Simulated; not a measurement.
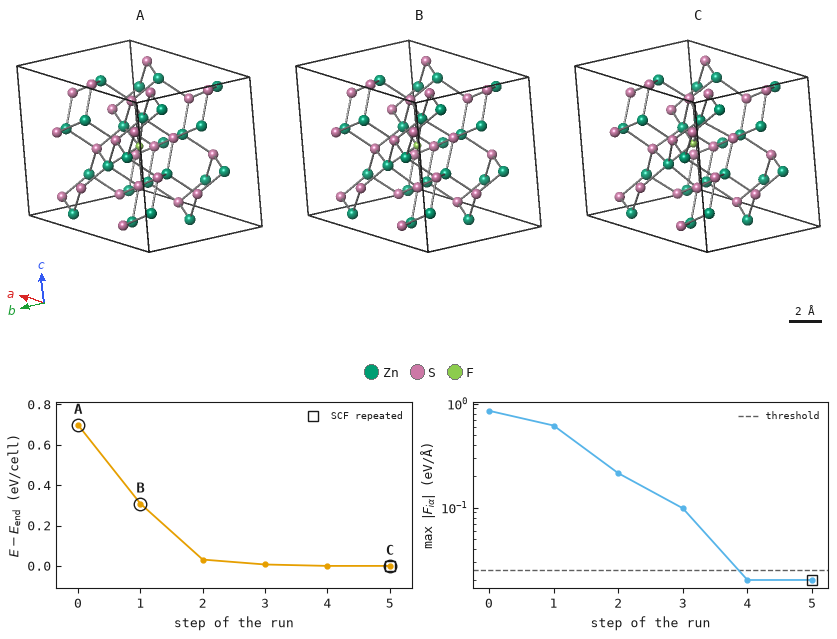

Frames of a relaxation of a defect cell of composition Zn₂₄S₂₄F, marked on the history of the run. A ball-and-stick model of the cell of the calculation (origin shifted), seen from a free direction.

Case: F interstitial, charge +0, atoms relaxed at the host's cell.

The calculation used DFT PBE, scalar-relativistic, plane waves, PAW. Settings: plane-wave cutoff 420 eV; k-point mesh 2 × 2 × 2; occupations gaussian; smearing width 0.01 eV; mesh shifted by (0.5, 0.5, 0.5); collinear spin; atoms relaxed in a fixed cell; force threshold 0.025 eV/Å; at most 45 steps.

> What happens along the run?

The energy falls by 0.699 eV per cell of the calculation in 4 accepted moves (5 points after the start). The largest force component goes from 0.86 to 0.02 eV/Å. 1 step only repeated the SCF at the same geometry. The largest move is that of the F atom, 0.32 Å along [1 1 1]. Largest moves by element: F 0.32 Å, Zn 0.20 Å, S 0.14 Å. The cell doesn't change. Among the contacts that change: F–Zn 2.488 → 2.156 Å, S–Zn 2.356 → 2.461 Å, S–Zn 2.361 → 2.320 Å, S–Zn 2.356 → 2.392 Å. Among the angles between lasting bonds that change: Zn–S–Zn 109.3° → 94.5°, S–Zn–S 109.6° → 102.4°, S–Zn–S 109.3° → 102.3°. The program noted that the starting moments weren't kept. Cost: 12 min on 4 threads of Arm Neoverse V1, on a shared host, peak memory 4.5 GiB. From step 0 to 1: S and F atoms move most (0.09 Å), energy −0.390 eV per cell of the calculation. From step 1 to 5: the F atom moves most (0.24 Å), energy −0.309 eV per cell of the calculation.

| step | E − E(0), meV/atom | largest force component, eV/Å | note |
| --- | --- | --- | --- |
| 0 | 0.00 | 0.8558 |  |
| 1 | -7.96 | 0.6170 |  |
| 2 | -13.62 | 0.2148 |  |
| 3 | -14.12 | 0.0987 |  |
| 4 | -14.26 | 0.0201 |  |
| 5 | -14.26 | 0.0202 | same geometry, SCF repeated |
